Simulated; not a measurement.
Consider ScCuO2.

```
Cu Sc O
1.0
     3.22062    0.00000    0.00000
    -1.61031    2.78914    0.00000
     0.00000    0.00000   11.35492
Cu Sc O
2 2 4
Cartesian
  0.0000 1.8594 2.8387
  1.6103 0.9297 8.5162
  0.0000 0.0000 0.0000
  0.0000 0.0000 5.6775
  0.0000 1.8594 1.0213
  1.6103 0.9297 6.6987
  0.0000 1.8594 4.6562
  1.6103 0.9297 10.3337
```

Space group P6₃/mmc; not relaxed (largest force 0.4 eV/Å); computed without spin polarisation.

Theory: DFT, PAW plane waves, HSE06.

What will maps of the electron localisation function show?

Cu–O (1.82 Å): the ELF peaks at about 0.85 in the valence shell of O, 0.6 Å from its nucleus, and is about 0.25 at the midpoint: no shared electron pair shows on this line.
Sc–O (2.12 Å): the ELF peaks at about 0.85 in the valence shell of O, 0.6 Å from its nucleus, and is about 0.15 at the midpoint; no localised pair shows between them.

Does the calculation give a band gap?

It is gapped, with a Kohn–Sham gap of 3.7 eV on the k-point mesh, an upper bound to the gap of this method.

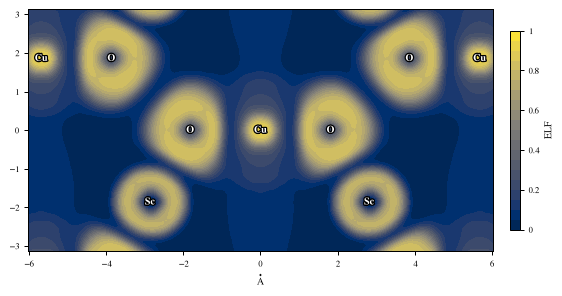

Computed electron localisation function on the (110) plane of the conventional cell. 

Core electrons are frozen (PAW), and the valence fields are smoothed inside the atomic spheres.

Cost: the run behind this (8 atoms in its input) needed 75 s of wall time on 2 threads (processor not recorded). The program was a development build.
